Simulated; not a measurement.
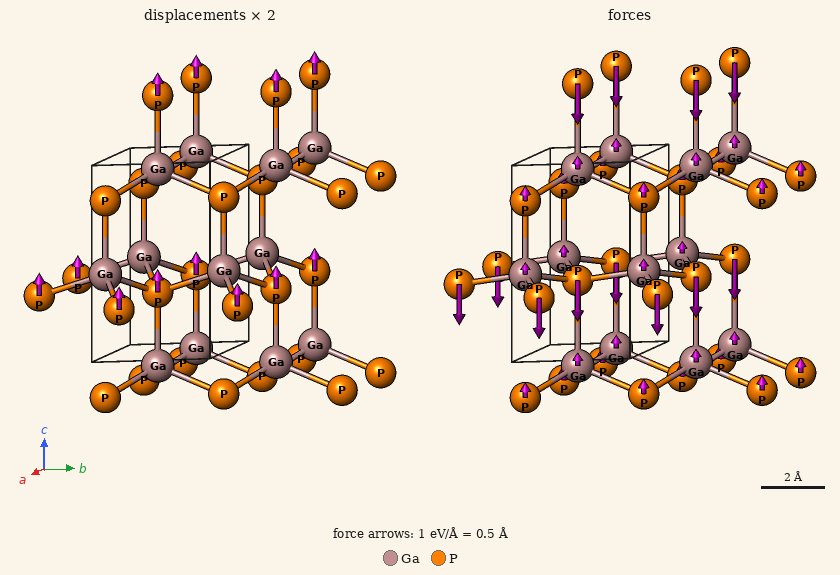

Left: a symmetric starting cell of GaP, with purple arrows for the displacements applied to it. Right: the displaced structure with the computed forces. The picture is a ball-and-stick view of the cell of the calculation, repeated 2 × 2 × 1 with one cell outlined, seen slightly off an axis.

The calculation used an electronic-structure code, DFT PBEsol, scalar-relativistic, plane waves, PAW. (plane-wave cutoff 420 eV; k-point mesh 9 × 9 × 4; occupations gaussian; smearing width 0.02 eV; no spin polarisation)

How do the forces relate to the distortion?

Answer. A single atom, P, is moved by 0.38 Å along +c. No relaxation follows. The starting cell wasn't computed here and needn't be at equilibrium, so the pressure needn't be due to the change alone. Among the bonded contacts that change: Ga–P 2.360 → 2.258 to 2.743 Å. The space group (tolerance 0.01 Å) goes from P6_3mc (No. 186) to P3m1 (No. 156). The pressure is 1.6 GPa (not all of it need come from the change, since the unchanged cell can be under pressure at this level too). The principal stresses (compression positive) are −1.9 GPa along c and 3.4 GPa across it. The largest force is 2.7 eV/Å, on a P atom. The forces mostly point back along the displacements (cosine −0.87).

Run time: the PBEsol single point behind this (4 atoms in its input) took 17 s of wall time on one thread (processor not recorded). The command was `dft run input.yaml --threads 1 --pin off --max-ram 1331MiB --backend cpu --events-out ev --progress --plain --runs-dir out`. The program was a development build.
